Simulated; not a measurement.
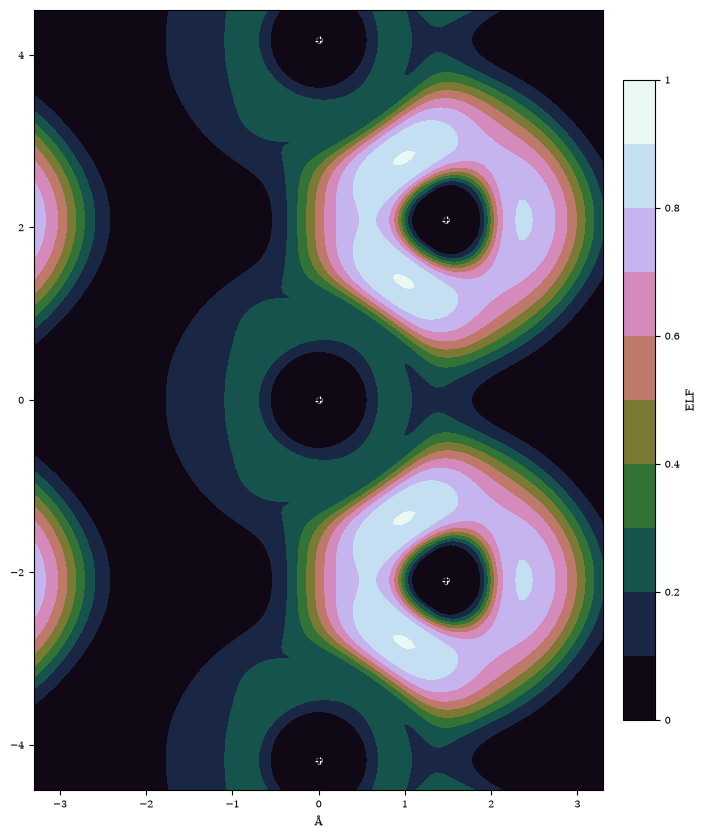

The electron localisation function on a plane through atoms (crosses mark nuclei in the plane).

All numbers below come from DFT r2SCAN, scalar-relativistic, plane waves, PAW.

Candidates:
A. InSe, a = 4.04 Å, b = 4.04 Å, c = 26.07 Å, α = 90.00°, β = 90.00°, γ = 120.00°. Space group R3m; the program warned that the cutoff is below the recommended one.
B. InP, a = 5.91 Å, b = 5.91 Å, c = 5.91 Å, α = 90.00°, β = 90.00°, γ = 90.00°. Space group F-43m.
C. Cu₁₆CO (slab), a = 5.11 Å, b = 5.11 Å, c = 24.26 Å, α = 90.00°, β = 90.00°, γ = 60.00°. Computed without spin polarisation.

**Which system is this?**

Candidate B: InP on the (101) plane of the conventional cell, which holds In and P. In–P (2.56 Å): the ELF peaks at about 0.90 in the valence shell of P, 0.9 Å from its nucleus, and is about 0.55 at the midpoint.

Run times: 3 timed runs behind this (inputs of 2 to 18 atoms) needed 20 s to 16 min of wall time each, on 2 to 8 threads of various Arm Neoverse and Intel Xeon processors. The hosts were shared, so the times are rough. The program was a development build.
